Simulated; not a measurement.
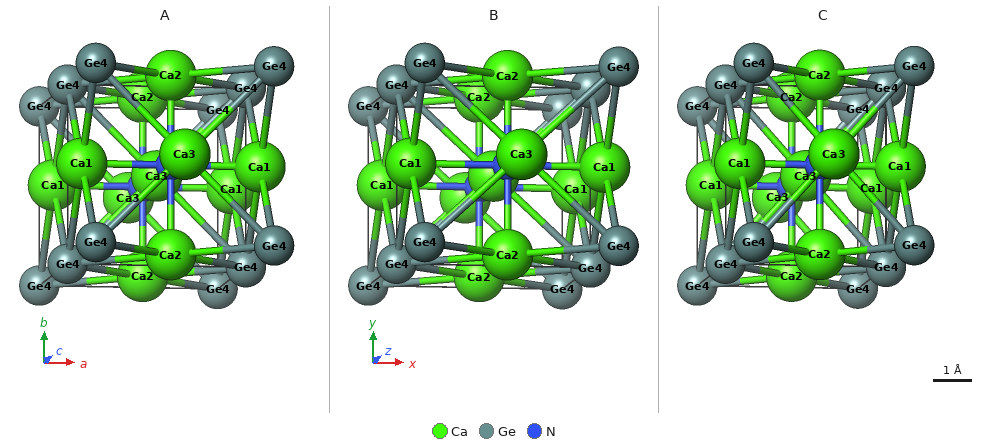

Energy scan for solid Ca3GeN (Pm-3m), in which the cell is strained along x alone, with the atoms kept at their fractional coordinates. x, y and z are the Cartesian axes of the input. A ball-and-stick model of the cell of the calculation, repeated 1 × 1 × 2 with one cell outlined, seen along the c axis, with a slight tilt.

Level of theory: DFT r2SCAN, scalar-relativistic, plane waves, PAW. (plane-wave cutoff 500 eV; k-point mesh 10 × 10 × 10; occupations gaussian; smearing width 0.15 eV; no spin polarisation). Energies (free energies at the smearing named) are counted from the cell as listed in its source, which wasn't relaxed.

**Rank the frames from lowest to highest energy.**

Lowest first: A (the strain 0.00, 0.0 meV/atom), B (the strain 0.0875, 33.4 meV/atom), C (the strain −0.10, 126.4 meV/atom). Over the whole scan: of the computed points the lowest is at the strain 0.00, 0.0 meV/atom. The unrelaxed reference is under a pressure of 1.4 GPa, which tilts the curve. The distortion takes the space group from Pm-3m to P4/mmm. At the strain −0.10 the cell of the drawing goes a 4.757 → 4.282 Å.

Time and hardware: 10 of the runs behind this (r2SCAN single point; inputs of 5 atoms) took 27 to 76 s of wall time each (median 60 s), on one thread of Arm Neoverse V1 or Arm Neoverse V2. The hosts were shared, so the times are rough. The program was a development build.
